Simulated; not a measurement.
System: substitution (removed W, added Re) in WS₂.

The given structure:
```xyz
6
Lattice="3.1541 0.0000 0.0000 -1.5771 2.7315 0.0000 0.0000 0.0000 12.1445" Properties=species:S:1:pos:R:3 pbc="T T T"
W     0.0000    1.8210    9.1084
W     1.5770    0.9105    3.0361
S     0.0000    1.8210    1.4610
S     1.5770    0.9105    7.5332
S     0.0000    1.8210    4.6113
S     1.5770    0.9105   10.6835
```

Computed with an electronic-structure code: charge states of a point defect in a periodic supercell, each relaxed, energies over the elements' standard states with the Fermi level at the host's valence band top, point-charge and potential alignment terms added, no band filling term, levels over that top; plane waves with PAW datasets; energies extrapolated to zero smearing. Level: PBE with D3(BJ), allowed.

- host atoms in supercell: 42
- wave cutoff: 420 eV
- k mesh: 2×2×2
- occupations: Gaussian
- smearing width: 0.01 eV
- k shift: (0, 0, 0) (mesh steps)
- start displacement: 0 Å
- defect kind: substitution
- removed element: W
- added element: Re
- defect place: (0.3333, 0.6667, 0.75) (fraction of the host cell vector)
- host gap: 0.884 eV
- static dielectric xx yy zz: (14.17, 14.17, 6.65)

What does the calculation give for the formation energy of each charge state against the Fermi level?

The stable charge changes at 0.79 eV (+1/0) above the valence band top. Of the charges run, the lowest is +1 at the valence band top, +1 at mid-gap and 0 at the conduction band bottom, 0.88 eV higher. With the Fermi level at mid-gap the formation energy is 1.6 eV against the elements' standard states.

```json
{"charge": "+1", "formation energy with the Fermi level at the valence band top (eV)": "1.20"}
{"charge": "0", "formation energy with the Fermi level at the valence band top (eV)": "1.99"}
{"charge": "-1", "formation energy with the Fermi level at the valence band top (eV)": "3.04"}
```

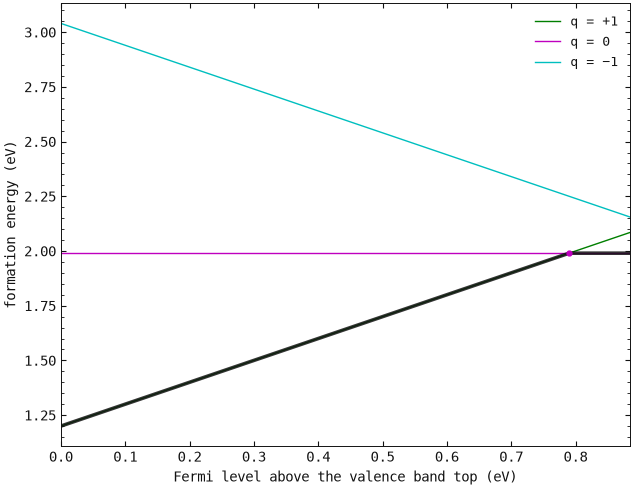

The thick line follows the lowest charge state; the axis spans the host's computed gap.

Limits of the calculation: charged cell in a neutralising background; coarse k mesh; fractional moment from partly filled bands; narrow smearing for a metal; potential alignment in doubt; small supercell; starting moments lost; symmetry that the supercell leaves at the site kept.

Wall time of the runs with 42 atoms in the input: PBE+D3(BJ) single point, 20 s; PBE+D3(BJ) relaxation (3 runs), 2.9 to 3.6 min each. They ran on 4 threads of Arm Neoverse V1. Launch command: `dft run input.yaml --threads 4 --pin off --max-ram 6144MiB --backend cpu --events-out ev --progress --plain --runs-dir out`. This isn't a like-for-like benchmark. The machines were shared with other jobs. The program was a development build.
